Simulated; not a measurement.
# MoSe2: a relaxation, part 2 of 3

Aim: relax the cell and atoms of MoSe2.

DFT PBE, scalar-relativistic, plane waves, PAW. Earlier steps stand in the parts before.

**3. The relaxation**

input.yaml

```yaml
crystal:
  lattice:
    - [3.3222601882, 0.0, 0.0]
    - [-1.6611300941, 2.877161721, 0.0]
    - [0.0, 0.0, 13.54295655]
  atoms:
    - { symbol: Mo, position: [0.66666667, 0.33333333, 0.75] }
    - { symbol: Mo, position: [0.33333333, 0.66666667, 0.25] }
    - { symbol: Se, position: [0.33333333, 0.66666667, 0.87222232] }
    - { symbol: Se, position: [0.66666667, 0.33333333, 0.37222232] }
    - { symbol: Se, position: [0.33333333, 0.66666667, 0.62777768] }
    - { symbol: Se, position: [0.66666667, 0.33333333, 0.12777768] }
basis:
  ecutwfc: 420
kpoints:
  mp_grid: { grid: [12, 12, 2] }
hamiltonian:
  xc: pbe
scf:
  occupations: { method: gaussian, width: 0.02 }
output:
  forces: true
  stress: true
  eigenvalues: true
relax:
  adjacent_minimum: "off"
  f_tol: 0.005
  max_steps: 80
  cell: { stress_tol: 0.05 }
```

Run with:

```bash
> dft run input.yaml --threads 4 --pin off --max-ram 10240MiB --backend cpu --events-out ev --progress --plain --runs-dir out
```

Log:

```text
Warning: RAYON_NUM_THREADS=4 ignored (pool sized by the plan → 4); use --threads N
Engine: dft, x86_64-unknown-linux-gnu
Pseudopotentials: kind: paw
Pseudopotential: Mo, paw, valence charge 14, recommended cutoff 420 eV (normal), Mo.paw
Pseudopotential: Se, paw, valence charge 16, recommended cutoff 420 eV (normal), Se.paw
Functional definition: PBE
  parameter kappa = 0.804
  parameter beta = 0.06672455060314922
  exchange = pbe_x(kappa = kappa, mu = beta*pi^2/3)
  correlation = pbe_c(beta = beta)
Crystal: 6 atoms, lattice volume = 129.453 Å³
Basis set: ecut = 420 eV, 2541 PW (Γ), exchange–correlation on 48×48×192 points (8 copies of the dense FFT grid, shifted against one another)
Bands: 56, of which v1, the nominal top of the filled ones, is band 46 counted from 1 (45 counted from 0)
Symmetry: 24 space group operations
Space group: P63/mmc (ITA 194), of the structure as read, at distance tolerance 5.1e-5 Å
k-points: 38 of 288
Non-local potential: Mo, projectors of the file, l = 0: 3, l = 1: 2, l = 2: 2, l = 3: 1
Non-local potential: Se, projectors of the file, l = 0: 2, l = 1: 2, l = 2: 3, l = 3: 1
PAW form: soft (Blöchl's): semilocal exchange-correlation on the pseudo side does not see the compensation charge
PAW one-centre angular grid: Mo, 590 points (default); XC on 64 Gauss nodes
PAW one-centre angular grid: Se, 590 points (default); XC on 64 Gauss nodes
Initial density: superposition of atomic densities (neutral atoms: chi_scale 0, normalization atom), corrected by the library's trained network
Initial wavefunctions: pseudopotential atomic-orbital guess
Functional: x = pbe(κ = 0.804, μ = 0.2195149727645171), c = pbe(β = 0.06672455060314922)
SCF iter   1: F=—  HF=-31792.421855 eV  |F-HF|=—  |Δ(HF+E_count)|=         —  Δρ=4.62e-3  dr2=6.69e-3  ethr=1.77e-3  ⟨swp⟩=6.6  Hψ=7615  notcnv=0  defer=2
preconditioner: auto → Resta (q_TF=auto, 2.577 Å⁻¹)  ε∞=6.3  [insulator: Δε(μ)=1.063 eV  Ē_g=8.486 eV  σ=0.020 eV  W_gap=1.00  n_scr=40 (ndim 8)  ℏωp=19.6 eV  f_vac=0.109  D(μ)=0.00/eV (n_scr^D=0)  ε∞_Penn≈6.3]
SCF iter   2: F=—  HF=-31792.431184 eV  |F-HF|=—  |Δ(HF+E_count)|=   9.33e-3  Δρ=2.66e-3  dr2=2.51e-3  ethr=7.27e-6  ⟨swp⟩=2.1  Hψ=3654  notcnv=0  defer=76
SCF iter   3: F=—  HF=-31792.435677 eV  |F-HF|=—  |Δ(HF+E_count)|=   4.49e-3  Δρ=8.46e-4  dr2=1.98e-3  ethr=2.73e-6  ⟨swp⟩=2.0  Hψ=3040  notcnv=0  defer=76
SCF iter   4: F=—  HF=-31792.435480 eV  |F-HF|=—  |Δ(HF+E_count)|=   1.97e-4  Δρ=1.38e-4  dr2=2.38e-5  ethr=2.15e-6  ⟨swp⟩=2.5  Hψ=2667  notcnv=0  defer=76
SCF iter   5: F=—  HF=-31792.435490 eV  |F-HF|=—  |Δ(HF+E_count)|=   9.51e-6  Δρ=4.45e-5  dr2=5.76e-6  ethr=2.58e-8  ⟨swp⟩=2.2  Hψ=3213  notcnv=0  defer=76
SCF iter   6: F=—  HF=-31792.435492 eV  |F-HF|=—  |Δ(HF+E_count)|=   2.48e-6  Δρ=1.96e-5  dr2=1.18e-6  ethr=6.26e-9  ⟨swp⟩=2.2  Hψ=3071  notcnv=0  defer=76
SCF iter   7: F=—  HF=-31792.435492 eV  |F-HF|=—  |Δ(HF+E_count)|=   2.77e-7  Δρ=7.65e-6  dr2=1.14e-7  ethr=1.28e-9  ⟨swp⟩=2.1  Hψ=2772  notcnv=0  defer=76
SCF iter   8: F=-31792.435492 eV  HF=-31792.435492 eV  |F-HF|=7.95e-9  |Δ(HF+E_count)|=   3.79e-8  Δρ=1.80e-6  dr2=3.45e-9  ethr=1.09e-10  ⟨swp⟩=8.6  Hψ=8298  notcnv=0
SCF 1 converged in 8 iterations: F = -31792.435492 eV  dr2 = 3.45e-9
relax step   1: F+E_penalty+E_count = -31792.43549233 eV  Δ(F+E_penalty+E_count) = +0.000e0 eV  max|allowed force component| = 1.781e-1 eV/Å  Δτ_max = 0.0000 Å  P = +1.217 GPa  Ω = 129.453 Å³  (8 SCF iters, dr2 threshold 1.00e-7 eV, accepted)
Crystal: 6 atoms, lattice volume = 132.415 Å³
Basis set: ecut = 420 eV, 2627 PW (Γ), exchange–correlation on 48×48×192 points (8 copies of the dense FFT grid, shifted against one another)
Initial density: handed on by an earlier stage of this run
Initial wavefunctions: those handed on with the density
iter 1 solved again at ethr=5.44e-6 eV; its pass at ethr=3.10e-3 eV (dr2=5.00e-3 eV) is discarded
SCF iter   1: F=—  HF=-31792.447902 eV  |F-HF|=—  |Δ(HF+E_count)|=         —  Δρ=2.14e-3  dr2=4.79e-3  ethr=5.44e-6  ⟨swp⟩=2.8  Hψ=10795  notcnv=0
preconditioner: auto → Resta (q_TF=auto, 2.568 Å⁻¹)  ε∞=6.3  [insulator: Δε(μ)=1.158 eV  Ē_g=8.393 eV  σ=0.020 eV  W_gap=1.00  n_scr=40 (ndim 8)  ℏωp=19.4 eV  f_vac=0.133  D(μ)=0.00/eV (n_scr^D=0)  ε∞_Penn≈6.3]
SCF iter   2: F=—  HF=-31792.447178 eV  |F-HF|=—  |Δ(HF+E_count)|=   7.24e-4  Δρ=1.20e-3  dr2=1.58e-3  ethr=5.21e-6  ⟨swp⟩=2.0  Hψ=2341  notcnv=0
SCF iter   3: F=—  HF=-31792.447037 eV  |F-HF|=—  |Δ(HF+E_count)|=   1.41e-4  Δρ=2.19e-4  dr2=1.11e-4  ethr=1.72e-6  ⟨swp⟩=2.1  Hψ=3214  notcnv=0
SCF iter   4: F=—  HF=-31792.447113 eV  |F-HF|=—  |Δ(HF+E_count)|=   7.60e-5  Δρ=1.71e-4  dr2=7.91e-5  ethr=1.21e-7  ⟨swp⟩=2.4  Hψ=3084  notcnv=0
SCF iter   5: F=—  HF=-31792.447120 eV  |F-HF|=—  |Δ(HF+E_count)|=   7.49e-6  Δρ=6.92e-5  dr2=2.18e-5  ethr=8.60e-8  ⟨swp⟩=2.0  Hψ=2587  notcnv=0
SCF iter   6: F=—  HF=-31792.447121 eV  |F-HF|=—  |Δ(HF+E_count)|=   9.87e-7  Δρ=2.56e-5  dr2=2.58e-6  ethr=2.36e-8  ⟨swp⟩=2.7  Hψ=3605  notcnv=0
SCF iter   7: F=-31792.447124 eV  HF=-31792.447123 eV  |F-HF|=1.97e-7  |Δ(HF+E_count)|=   2.32e-6  Δρ=6.38e-6  dr2=8.52e-8  ethr=6.52e-10  ⟨swp⟩=6.9  Hψ=8180  notcnv=0
SCF 2 converged in 7 iterations: F = -31792.447124 eV  dr2 = 8.52e-8
relax step   2: F+E_penalty+E_count = -31792.44712368 eV  Δ(F+E_penalty+E_count) = -1.163e-2 eV  max|allowed force component| = 2.087e-1 eV/Å  Δτ_max = 0.0165 Å  P = -0.497 GPa  Ω = 132.415 Å³  energy of the carried Pulay correction = -3.693e-4 eV  (7 SCF iters, dr2 threshold 6.00e-7 eV, accepted)
Crystal: 6 atoms, lattice volume = 135.640 Å³
Basis set: ecut = 420 eV, 2711 PW (Γ), exchange–correlation on 48×48×192 points (8 copies of the dense FFT grid, shifted against one another)
iter 1 solved again at ethr=1.86e-5 eV; its pass at ethr=3.10e-3 eV (dr2=1.71e-2 eV) is discarded
SCF iter   1: F=—  HF=-31792.461048 eV  |F-HF|=—  |Δ(HF+E_count)|=         —  Δρ=3.06e-3  dr2=1.70e-2  ethr=1.86e-5  ⟨swp⟩=2.5  Hψ=9461  notcnv=0
preconditioner: auto → Resta (q_TF=auto, 2.557 Å⁻¹)  ε∞=6.2  [insulator: Δε(μ)=1.225 eV  Ē_g=8.382 eV  σ=0.020 eV  W_gap=1.00  n_scr=52 (ndim 8)  ℏωp=19.1 eV  f_vac=0.155  D(μ)=0.00/eV (n_scr^D=0)  ε∞_Penn≈6.2]
SCF iter   2: F=—  HF=-31792.457599 eV  |F-HF|=—  |Δ(HF+E_count)|=   3.45e-3  Δρ=1.63e-3  dr2=4.28e-3  ethr=1.84e-5  ⟨swp⟩=2.0  Hψ=2801  notcnv=0
SCF iter   3: F=—  HF=-31792.456909 eV  |F-HF|=—  |Δ(HF+E_count)|=   6.90e-4  Δρ=6.43e-4  dr2=1.53e-3  ethr=4.65e-6  ⟨swp⟩=3.0  Hψ=4179  notcnv=0
SCF iter   4: F=—  HF=-31792.456773 eV  |F-HF|=—  |Δ(HF+E_count)|=   1.37e-4  Δρ=2.75e-4  dr2=1.70e-4  ethr=1.66e-6  ⟨swp⟩=2.0  Hψ=2317  notcnv=0
SCF iter   5: F=—  HF=-31792.456850 eV  |F-HF|=—  |Δ(HF+E_count)|=   7.75e-5  Δρ=6.27e-5  dr2=1.72e-5  ethr=1.84e-7  ⟨swp⟩=2.0  Hψ=2619  notcnv=0
SCF iter   6: F=—  HF=-31792.456862 eV  |F-HF|=—  |Δ(HF+E_count)|=   1.19e-5  Δρ=2.31e-5  dr2=1.51e-6  ethr=1.87e-8  ⟨swp⟩=3.0  Hψ=3836  notcnv=0
SCF iter   7: F=-31792.456864 eV  HF=-31792.456864 eV  |F-HF|=2.98e-7  |Δ(HF+E_count)|=   1.68e-6  Δρ=8.48e-6  dr2=1.40e-7  ethr=6.52e-10  ⟨swp⟩=6.8  Hψ=8943  notcnv=0
SCF 3 converged in 7 iterations: F = -31792.456864 eV  dr2 = 1.40e-7
relax step   3: F+E_penalty+E_count = -31792.45686430 eV  Δ(F+E_penalty+E_count) = -9.741e-3 eV  max|allowed force component| = 4.462e-2 eV/Å  Δτ_max = 0.0395 Å  P = -0.389 GPa  Ω = 135.640 Å³  energy of the carried Pulay correction = -7.620e-4 eV  (7 SCF iters, dr2 threshold 6.00e-7 eV, accepted)
[... 12 lines left out ...]
relax step   4: F+E_penalty+E_count = -31792.46083220 eV  Δ(F+E_penalty+E_count) = -3.968e-3 eV  max|allowed force component| = 4.961e-2 eV/Å  Δτ_max = 0.0303 Å  P = +0.208 GPa  Ω = 137.442 Å³  energy of the carried Pulay correction = -9.772e-4 eV  (7 SCF iters, dr2 threshold 6.00e-7 eV, accepted)
[... 12 lines left out ...]
relax step   5: F+E_penalty+E_count = -31792.46268306 eV  Δ(F+E_penalty+E_count) = -1.851e-3 eV  max|allowed force component| = 2.186e-3 eV/Å  Δτ_max = 0.0209 Å  P = +0.020 GPa  Ω = 139.459 Å³  energy of the carried Pulay correction = -1.215e-3 eV  (7 SCF iters, dr2 threshold 6.00e-7 eV, accepted)
[... 14 lines left out ...]
relax step   6: F+E_penalty+E_count = -31792.46302579 eV  Δ(F+E_penalty+E_count) = -3.427e-4 eV  max|allowed force component| = 1.256e-2 eV/Å  Δτ_max = 0.0217 Å  P = +0.062 GPa  Ω = 141.353 Å³  energy of the carried Pulay correction = -1.435e-3 eV  (9 SCF iters, dr2 threshold 1.04e-8 eV, accepted)
[... 11 lines left out ...]
relax step   7: F+E_penalty+E_count = -31792.46303173 eV  Δ(F+E_penalty+E_count) = -5.932e-6 eV  max|allowed force component| = 8.263e-4 eV/Å  Δτ_max = 0.0020 Å  P = -0.002 GPa  Ω = 141.613 Å³  energy of the carried Pulay correction = -1.465e-3 eV  (7 SCF iters, dr2 threshold 2.99e-8 eV, accepted)
Basis set: ecut = 420 eV, 2821 PW (Γ), exchange–correlation on 48×48×200 points (8 copies of the dense FFT grid, shifted against one another)
Initial wavefunctions: pseudopotential atomic-orbital guess (no wavefunctions were taken with the density)
iter 1 solved again at ethr=6.00e-8 eV; its pass at ethr=3.10e-3 eV (dr2=5.52e-5 eV) is discarded
SCF iter   1: F=—  HF=-31792.440194 eV  |F-HF|=—  |Δ(HF+E_count)|=         —  Δρ=9.75e-4  dr2=3.99e-5  ethr=6.00e-8  ⟨swp⟩=4.1  Hψ=14184  notcnv=0
preconditioner: auto → Resta (q_TF=auto, 2.539 Å⁻¹)  ε∞=6.0  [insulator: Δε(μ)=1.393 eV  Ē_g=8.389 eV  σ=0.020 eV  W_gap=1.00  n_scr=52 (ndim 8)  ℏωp=18.7 eV  f_vac=0.190  D(μ)=0.00/eV (n_scr^D=0)  ε∞_Penn≈6.0]
SCF iter   2: F=—  HF=-31792.456810 eV  |F-HF|=—  |Δ(HF+E_count)|=   1.66e-2  Δρ=4.95e-4  dr2=1.13e-5  ethr=4.34e-8  ⟨swp⟩=3.0  Hψ=3515  notcnv=0
SCF iter   3: F=—  HF=-31792.464443 eV  |F-HF|=—  |Δ(HF+E_count)|=   7.63e-3  Δρ=1.38e-4  dr2=3.70e-6  ethr=1.23e-8  ⟨swp⟩=2.1  Hψ=3190  notcnv=0
SCF iter   4: F=—  HF=-31792.465086 eV  |F-HF|=—  |Δ(HF+E_count)|=   6.43e-4  Δρ=1.33e-5  dr2=2.78e-7  ethr=4.02e-9  ⟨swp⟩=2.1  Hψ=2820  notcnv=0
SCF iter   5: F=—  HF=-31792.465090 eV  |F-HF|=—  |Δ(HF+E_count)|=   4.28e-6  Δρ=4.03e-6  dr2=5.24e-8  ethr=3.02e-10  ⟨swp⟩=2.0  Hψ=2664  notcnv=0
SCF iter   6: F=—  HF=-31792.465091 eV  |F-HF|=—  |Δ(HF+E_count)|=   2.87e-7  Δρ=9.85e-7  dr2=4.81e-9  ethr=5.69e-11  ⟨swp⟩=2.1  Hψ=2981  notcnv=0
SCF iter   7: F=—  HF=-31792.465091 eV  |F-HF|=—  |Δ(HF+E_count)|=  3.78e-10  Δρ=5.52e-7  dr2=1.07e-9  ethr=5.23e-12  ⟨swp⟩=2.0  Hψ=3763  notcnv=0
SCF iter   8: F=—  HF=-31792.465091 eV  |F-HF|=—  |Δ(HF+E_count)|=   1.88e-9  Δρ=1.92e-7  dr2=8.44e-11  ethr=1.16e-12  ⟨swp⟩=2.0  Hψ=2799  notcnv=0
SCF iter   9: F=-31792.465091 eV  HF=-31792.465091 eV  |F-HF|=5.82e-11  |Δ(HF+E_count)|=  2.29e-10  Δρ=6.32e-8  dr2=1.38e-11  ethr=1.00e-12  ⟨swp⟩=4.5  Hψ=6473  notcnv=0
SCF 8 converged in 9 iterations: F = -31792.465091 eV  dr2 = 1.38e-11
relax step   8: F+E_penalty+E_count = -31792.46509060 eV  Δ(F+E_penalty+E_count) = -2.059e-3 eV  max|allowed force component| = 1.165e-3 eV/Å  Δτ_max = 0.0000 Å  P = +0.010 GPa  Ω = 141.613 Å³  stress off target by 3.87e-2 GPa  SCF on the basis re-selected at this cell (its energy is not comparable with the rows above)  (9 SCF iters)
basis re-selected at this cell: Δ(F+E_penalty+E_count) = -2.059e-3 eV, ΔP = +0.012 GPa vs the last step (what re-selecting the basis moved, of the pressure what is left beyond the Pulay correction that the steps carried, after the strain that the cell walked since its last selection, with what the two solves' SCF thresholds leave and, on support functions, any second-order correction that the steps lacked; it is no measure of the basis error at this ecutwfc). The dense FFT grid was sized anew with the basis: this SCF ran on 24×24×100 points, the steps before it on 24×24×96, so part of this shift can come from that change (see relax.cell in the input reference). This SCF's stress stands 3.87e-2 GPa from its target on what of the cell is left free (relax.cell.stress_tol is 5.00e-2 GPa) and its largest allowed force component is 1.17e-3 eV/Å (relax.f_tol is 5.00e-3 eV/Å): within both
SCF converged after 9 iterations
Free energy (F): -31792.465091 eV
Harris-Foulkes:  -31792.465091 eV  (|F-HF|=5.82e-11)
Internal energy: -31792.465091 eV  (E = F + TS)
E sigma→0 (E₀):  -31792.465091 eV
Fermi energy:    10.252803 eV
--- Per-component energies (eV) ---
  E_band       = -1856.563582
  E_kinetic    = 1356.085170
  E_local      = -14949.013496  (includes V_loc(G=0)·N_el)
  E_nonlocal   = -2095.865659
  E_hartree    = 7048.472506
  E_xc         = -784.394750
  E_vxc        = -851.536004  (∫ρ·V_xc dr)
  E_paw        = -14048.363731  (= ΣΔE_a)
  E_vpaw       = 586.823347  (= ΣTr[D̂ρ^β])
  E_aug_tail   = -0.002263  (compensation charges beyond the density's cutoff)
  E_ewald      = -8319.382868
  E_smearing   = -0.000000  (= −TS)
  E_closure    = -0.000000  (closes the sum)
  Σ components = -31792.465091   (vs F -31792.465091, Δ=0.00e0)
--- Forces (eV/Å), atoms counted from 1 ---
  atom   1  Mo    -0.00000000     0.00000000    -0.00000000
  atom   2  Mo     0.00000000    -0.00000000     0.00000000
  atom   3  Se     0.00000000    -0.00000000    -0.00116532
  atom   4  Se     0.00000000     0.00000000    -0.00116532
  atom   5  Se     0.00000000    -0.00000000     0.00116532
  atom   6  Se    -0.00000000     0.00000000     0.00116532
  max |Σ_I F_I| component: 3.47e-18 eV/Å
--- Stress (GPa, compression-positive) ---
       -0.004392       0.000000       0.000000
        0.000000      -0.004392       0.000000
        0.000000       0.000000       0.038672
  P = ⅓ Tr σ = 0.0100 GPa (0.100 kbar)
--- Band table (eV; the first three rows and the last of 38) ---
  k-point 0: bands = ["-51.3101", "-51.3101", "-37.8410", "-37.8410", "-37.8410", "-37.8410", "-37.8406", "-37.8406", "-37.8406", "-37.8406", "-37.8005", "-37.8005", "-37.8005", "-37.8005", "-37.7996", "-37.7996", "-37.7996", "-37.7996", "-37.7849", "-37.7849", "-37.7828", "-37.7828", "-25.4489", "-25.4488", "-25.2865", "-25.2865", "-25.2865", "-25.2865", "-4.6496", "-4.6063", "-3.6675", "-3.5988", "4.0016", "4.3222", "7.2468", "7.4007", "7.4007", "7.4025", "7.4025", "8.2358", "8.3723", "8.3723", "8.3777", "8.3777", "9.0455", "9.5554", "12.3478", "12.3478", "12.3577", "12.3577", "12.5730", "12.5730", "12.6011", "12.6011", "14.6353", "15.4464"]
  k-point 1: bands = ["-51.3101", "-51.3101", "-37.8410", "-37.8410", "-37.8410", "-37.8410", "-37.8406", "-37.8406", "-37.8406", "-37.8406", "-37.8005", "-37.8005", "-37.8005", "-37.8005", "-37.7996", "-37.7996", "-37.7996", "-37.7996", "-37.7849", "-37.7849", "-37.7828", "-37.7828", "-25.4488", "-25.4488", "-25.2865", "-25.2865", "-25.2865", "-25.2865", "-4.6287", "-4.6287", "-3.6325", "-3.6325", "4.1503", "4.1503", "7.4016", "7.4016", "7.4016", "7.4016", "7.6728", "7.6728", "8.3750", "8.3750", "8.3750", "8.3750", "9.3794", "9.3794", "12.3524", "12.3524", "12.3524", "12.3524", "12.5874", "12.5874", "12.5874", "12.5874", "15.0184", "15.0184"]
  k-point 2: bands = ["-51.3087", "-51.3087", "-37.8409", "-37.8409", "-37.8407", "-37.8407", "-37.8407", "-37.8407", "-37.8404", "-37.8404", "-37.8006", "-37.8006", "-37.8006", "-37.8006", "-37.7998", "-37.7997", "-37.7996", "-37.7996", "-37.7848", "-37.7847", "-37.7827", "-37.7826", "-25.4453", "-25.4453", "-25.3028", "-25.3028", "-25.2902", "-25.2902", "-4.5575", "-4.5146", "-3.6162", "-3.5494", "4.1162", "4.4361", "7.0681", "7.1573", "7.1608", "7.4931", "7.4959", "7.7002", "8.2188", "8.2252", "8.4262", "8.7367", "9.0451", "9.4782", "12.0753", "12.1147", "12.1304", "12.2668", "12.4289", "12.4629", "12.4859", "12.5042", "15.1085", "15.9509"]
  k-point 37: bands = ["-51.2867", "-51.2867", "-37.8391", "-37.8391", "-37.8384", "-37.8384", "-37.8383", "-37.8383", "-37.8382", "-37.8382", "-37.8020", "-37.8020", "-37.8013", "-37.8013", "-37.8006", "-37.8006", "-37.8001", "-37.8001", "-37.7829", "-37.7829", "-37.7806", "-37.7806", "-25.4677", "-25.4677", "-25.4371", "-25.4371", "-25.3894", "-25.3894", "-2.6650", "-2.6650", "-2.5565", "-2.5565", "4.5617", "4.5617", "5.0591", "5.0591", "5.6051", "5.6051", "6.1277", "6.1277", "6.6339", "6.6339", "7.4198", "7.4198", "9.5281", "9.5281", "10.9756", "10.9756", "12.1036", "12.1036", "12.5593", "12.5593", "13.8151", "13.8151", "16.0455", "16.0455"]
--- Relaxed structure (7 steps of the walk, 7 accepted, 1 SCFs on fresh bases) ---
  F+E_penalty+E_count = -31792.46509060 eV   max|allowed force component| = 1.165e-3 eV/Å   (the final SCF, on the basis selected at the relaxed cell)
  cell:  # Å, volume = 141.6126 Å³
    - [3.320929650948754, 5.396668094452659e-33, 8.432293897582285e-35]
    - [-1.660464825474377, 2.8760094419026094, 2.8645466324881245e-34]
    - [3.437364426683351e-34, 1.5468139920075072e-33, 14.82695648380782]
  atoms:
    - { symbol: Mo, position: [0.6666666666666665, 0.3333333333333333, 0.75] }
    - { symbol: Mo, position: [0.3333333333333333, 0.6666666666666666, 0.25] }
    - { symbol: Se, position: [0.3333333333333333, 0.6666666666666666, 0.8625458798350318] }
    - { symbol: Se, position: [0.6666666666666665, 0.3333333333333333, 0.3625458798350318] }
    - { symbol: Se, position: [0.3333333333333333, 0.6666666666666666, 0.6374541201649682] }
    - { symbol: Se, position: [0.6666666666666665, 0.3333333333333333, 0.13745412016496822] }
```

Wall time 29 s (4 threads of AMD EPYC 7R43 (Zen 3), shared host); peak memory 0.69 GiB.

The steps of the relaxation:

```
step  E - E(step 1) (eV/cell)  largest force component (eV/Å)  pressure (GPa)  volume (Å³)
   1                   0.0000                          0.1781            1.22       129.45
   2                  -0.0116                          0.2087           -0.50       132.42
   3                  -0.0214                          0.0446           -0.39       135.64
   4                  -0.0253                          0.0496            0.21       137.44
   5                  -0.0272                          0.0022            0.02       139.46
   6                  -0.0275                          0.0126            0.06       141.35
   7                  -0.0275                          0.0008            0.00       141.61
   8                  -0.0296                          0.0012            0.01       141.61
```

Step 1 is the start. Step 8 repeats the geometry before it on a plane-wave basis chosen anew for that cell, so its energy need not be comparable with the rows above.

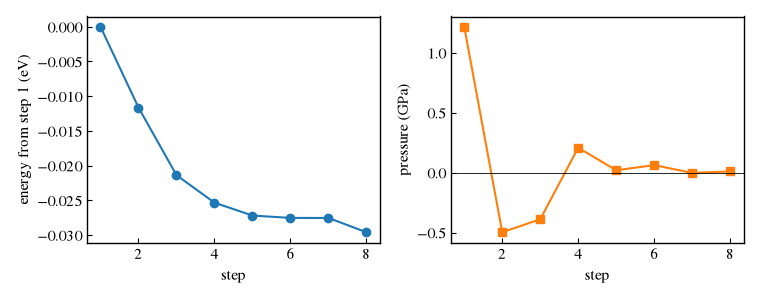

Energy and pressure along the relaxation.

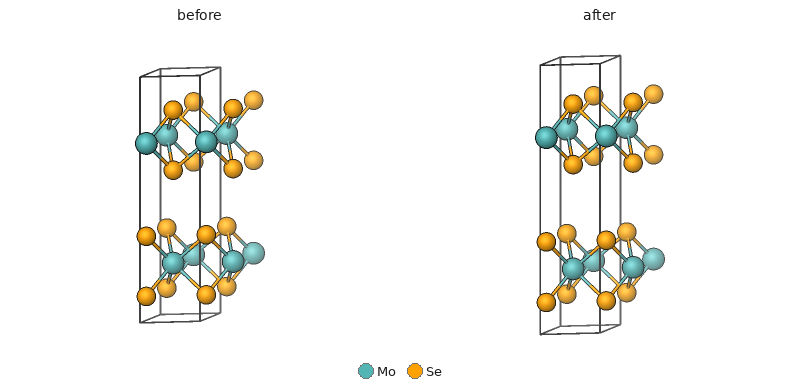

The structure before (left) and after (right) the relaxation, drawn at the same scale.

|  | before | after | change |
| --- | --- | --- | --- |
| a (Å) | 3.322 | 3.321 | 0.0 % |
| b (Å) | 3.322 | 3.321 | 0.0 % |
| c (Å) | 13.543 | 14.827 | +9.5 % |
| volume (Å³/atom) | 21.58 | 23.60 | +9.4 % |
| shortest distance (Å) | 2.534 | 2.542 | +0.3 % |
| space group (0.01 Å) | P6_3/mmc | P6_3/mmc | same |

The end holds layers, chains or molecules that no bond joins, and this functional has no dispersion term, so the space between them comes out too large.

Forces and stress were held to the start's 24 operations: a distortion of lower symmetry was not tested.

[end of part 2 of 3]
